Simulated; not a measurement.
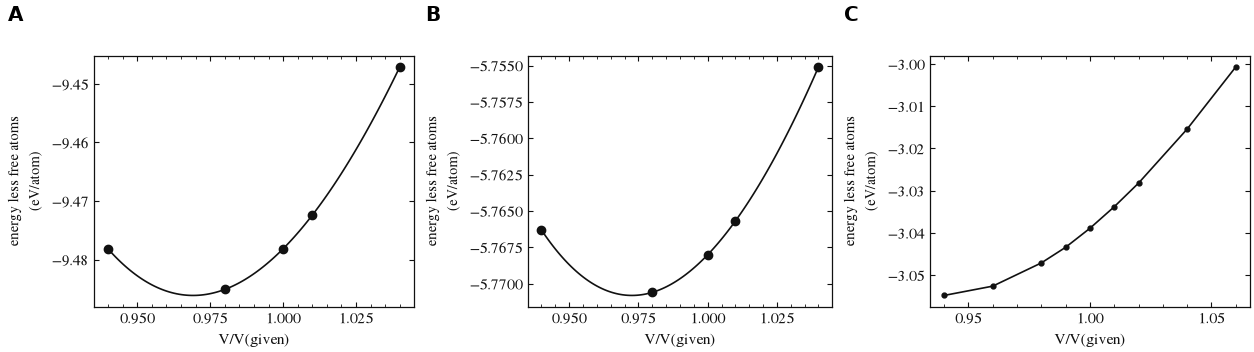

Each panel shows the energy less free atoms against V/V(given) for one of these solids: AgI, P6_3mc (No. 186), 34.1 Å³/atom; MgF₂, P4_2/mnm (No. 136), 10.7 Å³/atom; TiO₂, P4_2/mnm (No. 136), 10.4 Å³/atom.

Method: periodic Kohn-Sham DFT of a crystal at fixed atoms, scaled to the stated factor times the given cell; pressure positive in compression, energy less spherical unpolarised free atoms. Level: LDA.

### Which panel belongs to which solid?

A is TiO₂ (energy less free atoms from −9.4851 eV/atom to −9.4471 eV/atom, V0 10.09 Å³/atom, B0 264 GPa); B is MgF₂ (energy less free atoms from −5.7706 eV/atom to −5.7551 eV/atom, V0 10.44 Å³/atom, B0 115 GPa); C is AgI (energy less free atoms from −3.0548 eV/atom to −3.0007 eV/atom).

For AgI, limits of the calculation: no spin-orbit coupling on heavy atoms; the volumes run don't bracket the minimum of the energy, so any equilibrium value is extrapolated; shape and atomic fractions are frozen while scaling, which makes layered, chain and framework solids too stiff.

For MgF₂, limits of the calculation: shape and atomic fractions are frozen while scaling, which makes layered, chain and framework solids too stiff.

For TiO₂, limits of the calculation: shape and atomic fractions are frozen while scaling, which makes layered, chain and framework solids too stiff.

Time and hardware: 19 timed runs behind this (inputs of 4 to 6 atoms) took 16 s to 4.5 min of wall time each (median 1.8 min), on 1 to 2 threads of Arm Neoverse V1 or Arm Neoverse V2. Launch command of the longest: `dft run input.yaml --threads 1 --pin off --max-ram 6144MiB --backend cpu --events-out ev --progress --plain --runs-dir out`. The hosts were shared, and the program was a development build.
